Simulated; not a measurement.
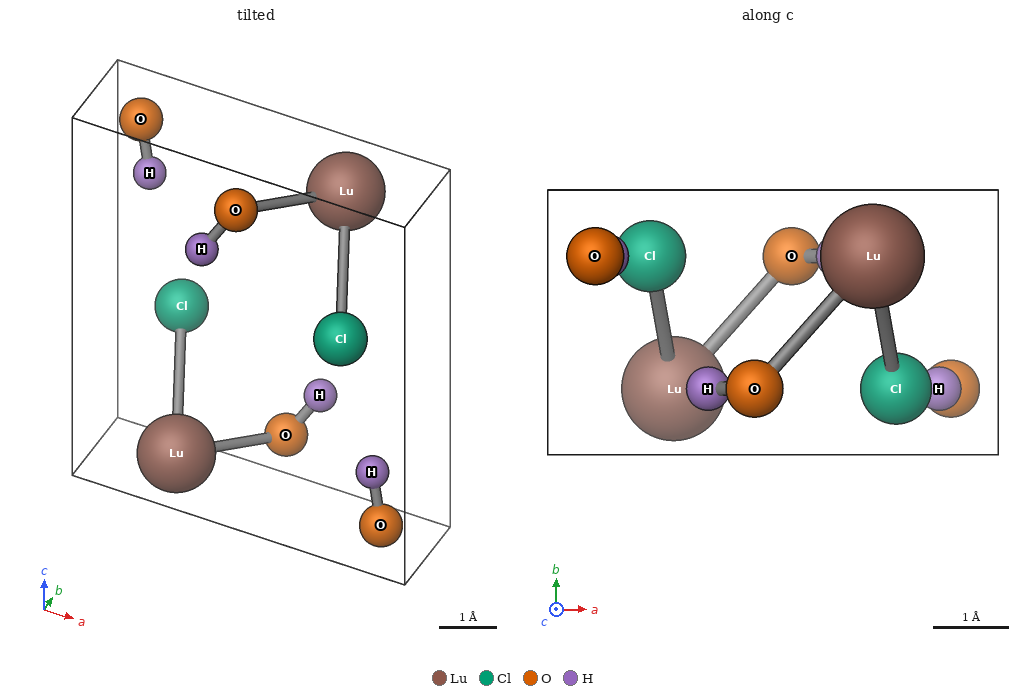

Ball-and-stick drawing of the structure, looking slightly off an axis and along the c axis. The conventional unit cell is drawn as a box. Cell: a = 6.25 Å, b = 3.55 Å, c = 6.63 Å, α = 90.00°, β = 104.92°, γ = 90.00°.

The structure is a measured structure from the Crystallography Open Database, scaled to 103.5 % of the listed volume; no relaxation was done. It was the input of a calculation with the program.

Question: In words:

Answer: Chemical formula LuH$_{2}$ClO$_{2}$. The lattice is primitive monoclinic and the space group P2_1/m (No. 11). The cell has 12 atoms, namely 2 Lu, 4 H, 2 Cl, 4 O. Lu is coordinated by six O and two Cl (about 2.3 to 2.4 Å to O, 2.8 Å to Cl). Cl bonds to two Lu in a bent arrangement at about 2.8 Å. O bonds to three Lu and one H in a distorted tetrahedral arrangement (about 2.3 to 2.4 Å to Lu, 1.0 Å to H). H is linked to one O at about 1.0 Å. The contacts within bonding distance build LuH2ClO2 layers parallel to (001).

Level of theory and settings: unnamed code, DFT, PAW plane waves, PBE, a cutoff energy of 420 eV, the zone sampled with 4×7×4 points, Fermi-Dirac smearing of 0.1 eV, no spin polarisation.

Question: How large a gap does the method give, if there is one?

Answer: An insulator at this level, with a gap of 4.78 eV on the k-mesh.

Question: How charged are the atoms, by the Bader scheme?

Answer: Lu +2.20 e; H +0.57 e; Cl -0.75 e; O -1.29 e.

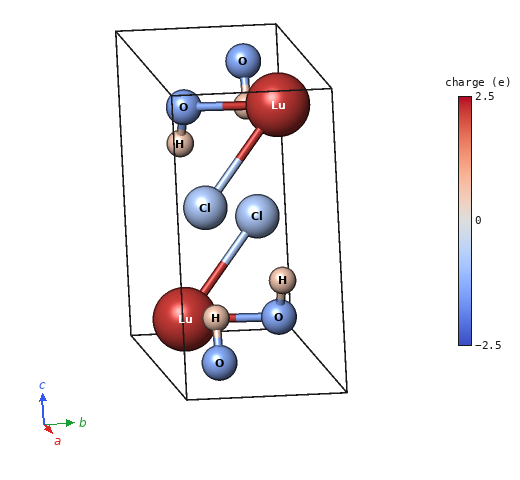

The atoms coloured by those charges. The run's cell of 12 atoms is drawn.

Question: Is the structure in equilibrium?

Answer: No. The largest force is 0.65 eV/Å. The pressure is -1.5 GPa, so the cell would contract. The stress isn't hydrostatic: its largest component is 2.4 GPa in size.

Cost: the run behind this (12 atoms in its input) took 2.1 min of wall time on one thread (processor not recorded). The program was a development build.
